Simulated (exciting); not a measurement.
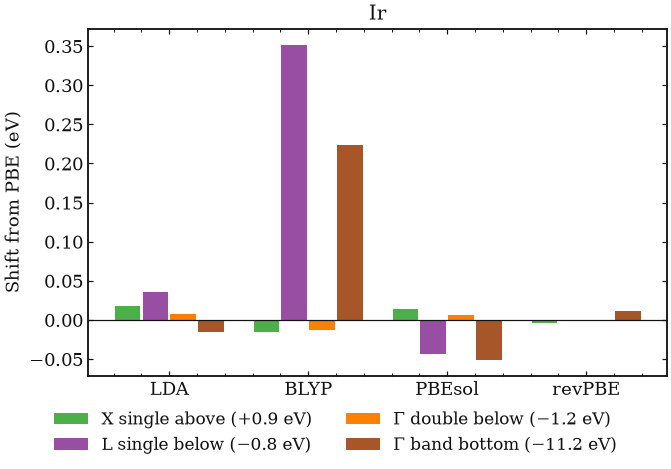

Levels near the Fermi level of fcc Ir, space group Fm-3m (No. 225), 1 atom in the primitive cell (cubic a = 3.831 Å), a metal, by five methods on one cell, as shifts from PBE. Each level is counted from the Fermi level of its run and named by k point, degeneracy (spin aside) and side; the legend gives its PBE energy; the band bottom is the lowest valence level above the core-like shells.

Question: Which method departs most from PBE, and how?

Answer: BLYP: it moves X single above by −0.02 eV, L single below by +0.35 eV, Γ double below by −0.01 eV and Γ band bottom by +0.22 eV. At these levels the other methods stay within 0.05 eV of PBE.

Question: How does the occupied bandwidth compare?

Answer: The Fermi level lies 11.24 eV (LDA), 11.00 eV (BLYP), 11.22 eV (PBE), 11.27 eV (PBEsol) and 11.21 eV (revPBE) above the band bottom.

| method | X single above (eV) | L single below (eV) | Γ double below (eV) | Γ band bottom (eV) |
| --- | --- | --- | --- | --- |
| LDA | 0.87 | −0.77 | −1.24 | −11.24 |
| BLYP | 0.84 | −0.46 | −1.26 | −11.00 |
| PBE | 0.85 | −0.81 | −1.25 | −11.22 |
| PBEsol | 0.87 | −0.85 | −1.24 | −11.27 |
| revPBE | 0.85 | −0.81 | −1.25 | −11.21 |

Settings. LDA: all-electron LAPW+lo, shipped species files, valence relativity iora*, 12×12×12 k mesh, Fermi-Dirac smearing of 0.05 eV (exciting). BLYP: all-electron LAPW+lo, shipped species files, valence relativity iora*, 12×12×12 k mesh, Fermi-Dirac smearing of 0.05 eV (exciting sodium). PBE: all-electron LAPW+lo, shipped species files, valence relativity iora*, 12×12×12 k mesh, Fermi-Dirac smearing of 0.05 eV (exciting sodium). PBEsol: all-electron LAPW+lo, shipped species files, valence relativity iora*, 12×12×12 k mesh, Fermi-Dirac smearing of 0.05 eV (exciting sodium). revPBE: all-electron LAPW+lo, shipped species files, valence relativity iora*, 12×12×12 k mesh, Fermi-Dirac smearing of 0.05 eV (exciting sodium). No run carries moments or holds spin-orbit coupling.

Spin-orbit coupling is left out, which matters for Ir. The Fermi levels are those of this mesh and smearing.

Wall times: PBE band structure, 34 s; BLYP band structure, 40 s; PBEsol single point, 47 s; revPBE band structure, 50 s; LDA band structure, 57 s. They ran on one thread of Arm Neoverse V1 or Arm Neoverse V2. Launch command: `OMP_NUM_THREADS=1 exciting_smp`. Each time covers all that its run computed. The hosts were shared with other jobs.
